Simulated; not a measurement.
## Electronic structure of ZrS (interface cell) in real space

```yaml
crystal:
  lattice:
    - [3.65302, 0.00000, 0.00000]
    - [-1.82651, 3.16361, 0.00000]
    - [0.00000, 0.00000, 38.28545]
  atoms:
    - { symbol: Zr, position: [0.00000, 0.00000, 0.01366] }
    - { symbol: S, position: [0.00000, 0.00000, 0.12588] }
    - { symbol: Zr, position: [0.33333, 0.66667, 0.08251] }
    - { symbol: S, position: [0.66667, 0.33333, 0.04706] }
    - { symbol: Zr, position: [0.66667, 0.33333, 0.17086] }
    - { symbol: S, position: [0.33333, 0.66667, 0.20484] }
    - { symbol: Zr, position: [0.00000, 0.00000, 0.23943] }
    - { symbol: S, position: [0.00000, 0.00000, 0.36312] }
    - { symbol: Zr, position: [0.33333, 0.66667, 0.32819] }
    - { symbol: S, position: [0.66667, 0.33333, 0.28328] }
    - { symbol: Zr, position: [0.66667, 0.33333, 0.40115] }
    - { symbol: S, position: [0.33333, 0.66667, 0.43880] }
    - { symbol: Zr, position: [0.00000, 0.00000, 0.87536] }
    - { symbol: S, position: [0.33333, 0.66667, 0.91153] }
    - { symbol: Zr, position: [0.66667, 0.33333, 0.94540] }
    - { symbol: S, position: [0.66667, 0.33333, 0.83202] }
    - { symbol: Zr, position: [0.33333, 0.66667, 0.78772] }
    - { symbol: S, position: [0.00000, 0.00000, 0.75346] }
    - { symbol: Zr, position: [0.00000, 0.00000, 0.63007] }
    - { symbol: S, position: [0.33333, 0.66667, 0.67498] }
    - { symbol: Zr, position: [0.66667, 0.33333, 0.71894] }
    - { symbol: S, position: [0.66667, 0.33333, 0.59514] }
    - { symbol: Zr, position: [0.33333, 0.66667, 0.55713] }
    - { symbol: S, position: [0.00000, 0.00000, 0.51947] }
```

The calculation used DFT PBEsol, scalar-relativistic, plane waves, PAW.

In a PAW calculation such maps are meaningful between the atoms, not at the nuclei.

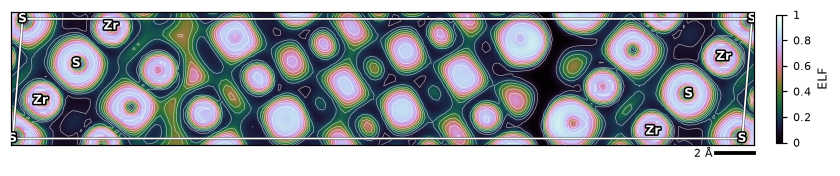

Figure 1. ELF on the (111) plane of the calculation cell.

Question: Describe what can be read from this map.

Answer:
- Atoms in the plane: S and Zr.
- Atoms just off the plane (Zr, 0.3 Å away and S, 0.3 Å away) can leave unmarked features too.
- Zr–S (2.48 Å): the ELF peaks at about 0.80 in the valence shell of S, 0.8 Å from its nucleus, and is about 0.25 at the midpoint: no localised pair shows between them.
- Zr–S (2.68 Å): the ELF peaks at about 0.85 in the valence shell of S, 0.8 Å from its nucleus, and is about 0.25 at the midpoint: no shared electron pair shows on this line.
- The features right at Zr lie inside the PAW spheres, where the map follows smoothed inner orbitals and isn't to be read closely.

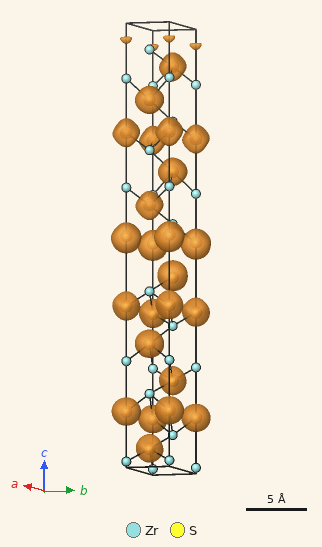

Figure 2. Isosurface of the ELF at 0.65 (orange), seen at an oblique angle. Core shells and regions of very low density are left out. Sticks mark near contacts.

Question: Where are the electrons localised?

Answer: At this value the surface marks out twelve regions wrapped around S (the valence shell of each) and one pocket between the atoms, centred on no nucleus (multi-centre or interstitial), counted in one cell of 24 atoms. Regions shared between cells count once.


Zr–S (2.47 Å): the ELF peaks at about 0.80 in the valence shell of S, 0.8 Å from its nucleus, and is about 0.25 at the midpoint; no shared electron pair shows on this line. Zr–S (2.51 Å): the ELF peaks at about 0.80 in the valence shell of S, 0.8 Å from its nucleus, and is about 0.25 at the midpoint; no localised pair shows between them.

Question: Metal or insulator at this level of theory?

Answer: It has no gap at the Fermi level at this level of theory.

Cost: the PBEsol single point behind this (24 atoms in its input) took 6.5 min of wall time on 2 threads of Intel Xeon Platinum 8488C (Sapphire Rapids), with a peak memory of 3.6 GiB. Command: `dft run input.yaml --threads 2 --pin off --max-ram 5120MiB --backend cpu --events-out ev --progress --plain --runs-dir out`. The host was shared, so the time is rough. The program was a development build.
